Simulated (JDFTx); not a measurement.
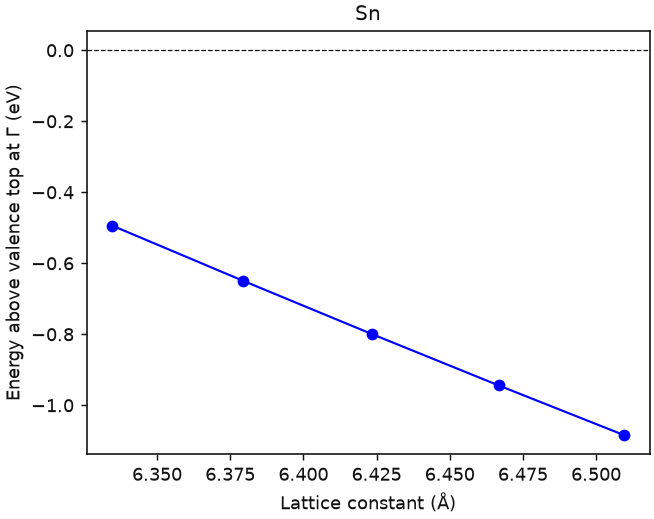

Lowest conduction level at Γ, counted from the valence-band top at Γ. A negative value at Γ means that the s-like level, then filled, lies under the p-like triplet: the bands are inverted and there is no gap.

System: diamond-type Sn, space group Fd-3m (No. 227), 2 atoms in the primitive cell. The cell is scaled uniformly. Method: r2SCAN, SG15-PBE-1.2 with smoothed tails, no spin polarisation, no spin-orbit coupling, 5×5×5 k mesh, 1088 eV cutoff, Fermi-Dirac smearing of 0.05 eV (JDFTx).

How does this level move from a = 6.335 Å to a = 6.510 Å?

Answer. Γ falls by 0.59 eV.

What is the deformation potential dE/d ln V?

Answer. A straight line against ln V has a slope of −7.2 eV at Γ.

The values:
```csv
cell,Γ (eV)
a = 6.335 Å,−0.49
a = 6.379 Å,−0.65
a = 6.423 Å,−0.80
a = 6.467 Å,−0.94
a = 6.510 Å,−1.08
```

The k mesh is coarse. The potentials were made for another functional. Spin-orbit coupling is left out, which matters for Sn. This isn't the form of Sn at room conditions, which is tetragonal (white tin).

Run times: 5 timed runs behind this (r2SCAN equation of state; inputs of 2 atoms) needed 4.8 to 11 min of wall time each (median 9.5 min), on one thread of Intel Xeon Platinum 8259CL (Skylake/Cascade Lake). Launch command: `jdftx -c 1 -i Sn.in -o Sn.out`. The hosts were shared with other jobs.
